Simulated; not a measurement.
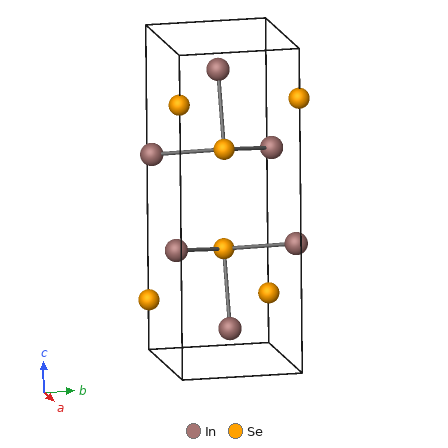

System: InSe, space group C2/m (No. 12). The picture shows the cell.

The given structure:
```yaml
crystal:
  lattice:
    - [1.60512, 0.00000, -4.27209]
    - [0.00000, 4.11055, 0.00000]
    - [10.14473, 0.00000, 4.26150]
  atoms:
    - { symbol: In, position: [0.85675, 0.00000, 0.38580] }
    - { symbol: In, position: [0.35675, 0.50000, 0.88580] }
    - { symbol: In, position: [0.14325, 0.00000, 0.61420] }
    - { symbol: In, position: [0.64325, 0.50000, 0.11420] }
    - { symbol: Se, position: [0.01723, 0.00000, 0.15472] }
    - { symbol: Se, position: [0.51723, 0.50000, 0.65472] }
    - { symbol: Se, position: [0.98277, 0.00000, 0.84528] }
    - { symbol: Se, position: [0.48277, 0.50000, 0.34528] }
```

How it was computed, with an electronic-structure code: rigid slide of a crystal across a plane by tilting cell vector c, one fault a cell, unrelaxed, by plane-wave density functional theory with PAW datasets, free energies less that of the undisturbed cell; scalar-relativistic. Level: PBEsol, no spin polarisation.

| setting | value |
| --- | --- |
| wave cutoff | 420 eV |
| k mesh | 6×7×3 |
| occupations | Gaussian |
| smearing width | 0.05 eV |
| k shift | (0, 0, 0) (mesh steps) |
| start | relaxed |
| height of the cut | 0 (fraction of cell vector c) |
| slip vector | (0, 1) (multiples of cell vectors a and b) |

The points at slip 0.6, 0.7, 0.8 and 0.9 follow from computed ones by symmetry.

Describe the result: the fault energy and shear traction against slip. The slip takes the values 0.0, 0.1, 0.2, 0.3, 0.4, 0.5, 0.6, 0.7, 0.8, 0.9.

The highest fault energy among the points, a lower bound to the barrier to rigid slip along this vector, is 787 mJ/m² at slip 0.5; no local minimum, hence no metastable fault, shows among the points. The shear traction goes from 0.00 GPa at slip 0.0 to −1.68 GPa at 0.9, not monotonically, with a high of 6.36 GPa at 0.3 and a low of −6.36 GPa at 0.7. The spacing at cut is 2.51 Å.

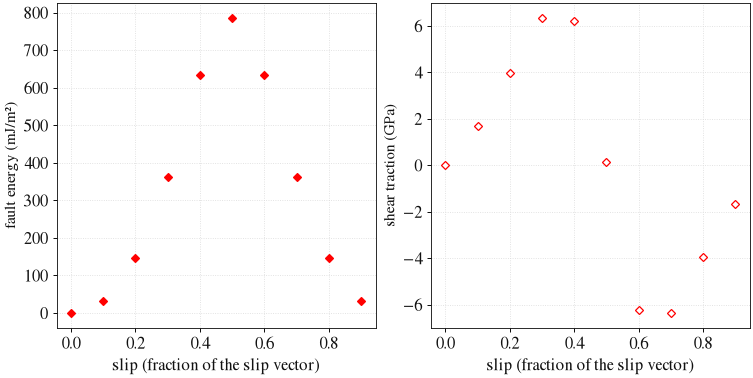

Caveats: gap closes along the scan on a mesh chosen for the insulator; odd k mesh can miss points on the zone edge.

Timing: 6 of the runs behind this (PBEsol single point; inputs of 8 atoms) needed 19 to 44 s of wall time each (median 32 s), on 2 threads of Arm Neoverse V1. Launch command: `dft run input.yaml --threads 2 --pin off --max-ram 5120MiB --backend cpu --events-out ev --progress --plain --runs-dir out`. The hosts were shared, so the times are rough. The program was a development build.
